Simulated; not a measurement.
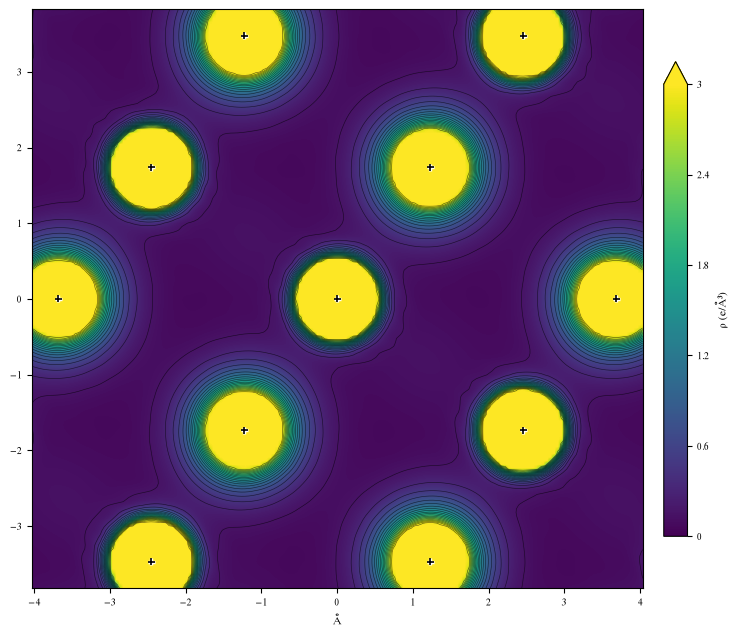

The valence electron density on a plane through atoms (crosses mark nuclei in the plane).

Level of theory: DFT PBE, scalar-relativistic, plane waves, PAW.

Candidates:
A. Hf₈TeO₁₅ (cell with a defect), a = 6.78 Å, b = 7.33 Å, c = 7.33 Å, α = 90.57°, β = 116.24°, γ = 116.24°. 
B. Mg₁₅O₁₆ (cell charge −2, with a compensating background) (cell with a defect), a = 7.37 Å, b = 7.37 Å, c = 7.37 Å, α = 109.47°, β = 109.47°, γ = 109.47°. The program warned that a starting moment wasn't kept; spin-polarised, but the moments vanished.
C. BaTiO₃, a = 3.97 Å, b = 5.78 Å, c = 5.83 Å, α = 90.00°, β = 90.00°, γ = 90.00°. Space group Amm2; a cell that goes back to a database of computed crystals (as listed there, or changed since), not necessarily the ambient phase; computed without spin polarisation.

> Which candidate gave the map?

Candidate B: Mg₁₅O₁₆ on the (010) plane of the calculation cell, which holds Mg and O.

Wall time of the runs: PBE cell relaxation (5 atoms), 14 s on 8 threads of Arm Neoverse V2; PBE relaxation (2 runs, 24 to 31 atoms), 45 to 66 s each on 8 threads of Arm Neoverse V1. Each time covers all that its run computed. The hosts were shared, so the times are rough. The program was a development build.
